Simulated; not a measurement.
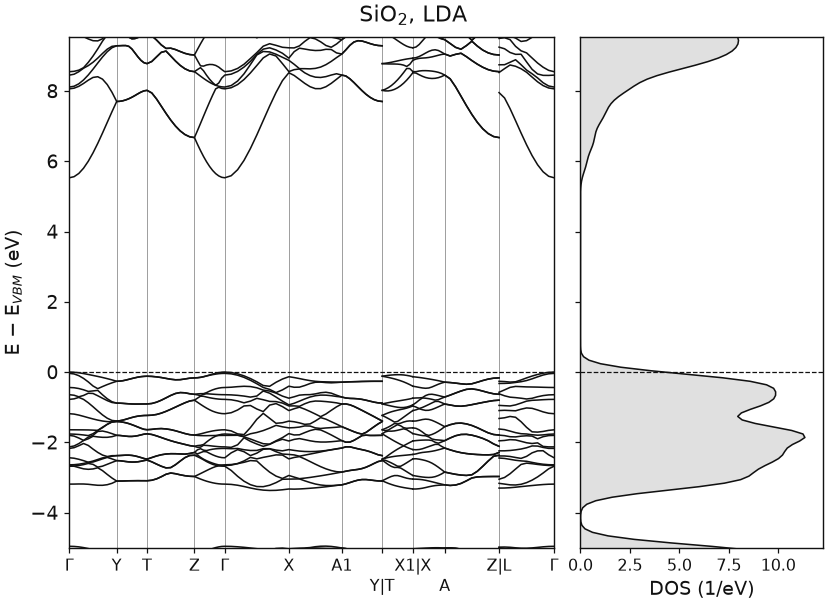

Band structure and density of states. Energies are counted from the top of the valence band. The DOS curve is built from the levels of the k mesh with Gaussians 0.55 eV wide, which also blur the band edges; ripples of that width can come from the mesh.

System: SiO2, space group Fddd, 12 atoms in the primitive cell; a = 8.74 Å, b = 7.73 Å, c = 5.27 Å, α = 82.15°, β = 61.16°, γ = 36.69°.

Computed with an electronic-structure code: LDA, built-in PAW, no spin polarisation, no spin-orbit coupling, 7×7×7 k mesh, 420 eV cutoff, Fermi-Dirac smearing of 0.05 eV.

### Read off the fundamental gap and say whether it is direct.

The material is gapped. The gap along this path is 5.53 eV and direct: both edges lie at Γ.

### What are the direct gaps at Z, X and Y?

The direct gaps are 6.84 eV at Z, 8.65 eV at X and 7.96 eV at Y.

The PAW data sets were made with another functional. LDA, GGA and most meta-GGA functionals understate gaps. The usual form of SiO2 is α-quartz. In reduced coordinates of the cell that was run, Y is (0.5, 0, 0.5), T is (1, 0.5, 0.5), Z is (0.5, 0.5, 0), X is (0, 0.338, 0.338), A1 is (0.5, 0.213, 0.713), X1 is (1, 0.662, 0.662), A is (0.5, 0.787, 0.287) and L is (0.5, 0.5, 0.5).

Time and hardware: the LDA band structure behind this (12 atoms in its input) took 13 s of wall time on 4 threads of Intel Xeon 6975P-C (Granite Rapids), with a peak memory of 1.1 GiB. Command: `dft run input.yaml --threads 4 --pin off --max-ram 11264MiB --backend cpu --events-out ev --progress --plain --runs-dir out`. The host was shared with other jobs. The program was a development build.
